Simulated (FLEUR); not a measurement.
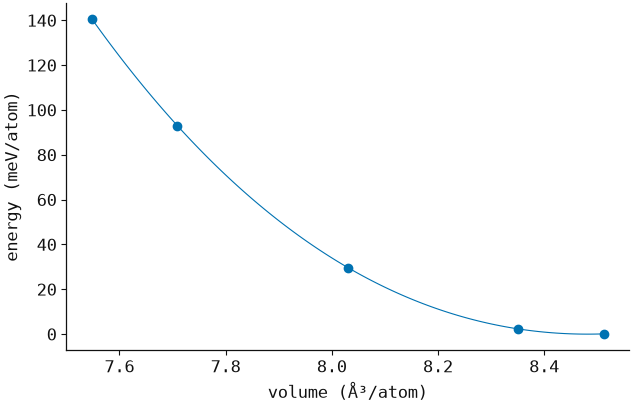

The figure shows the energy against volume for B₂W, space group P6/mmm (No. 191).

Structure:
```
W B
1.0
     3.02000    0.00000    0.00000
    -1.51000    2.61540    0.00000
     0.00000    0.00000    3.05000
W B
1 2
Cartesian
  0.0000 0.0000 0.0000
  1.5100 0.8718 1.5250
  0.0000 1.7436 1.5250
```

Calculation (FLEUR MaX-R8.1 (later development tree)): all-electron LAPW DFT, no spin polarisation; energies at scaled volumes of the given cell, shape and fractions fixed, counted from the fit's minimum, third-order Birch-Murnaghan fit. Level: LDA.

- k mesh: 10×10×9
- occupations: Fermi–Dirac
- smearing width: 0.05 eV
- potentials: all electron
- program settings: basis FLAPW, kmax 4.86 1/bohr

### How stiff is the solid, and where is its volume at rest?

A third-order Birch–Murnaghan fit gives V0 = 8.48 Å³/atom, B0 = 361 GPa and B′ = 4.0.

Keep in mind: the fit and the printed pressures don't fully agree, or the minimum lies near the end of the range; shape and atomic fractions are frozen while scaling, which makes layered, chain and framework solids too stiff.
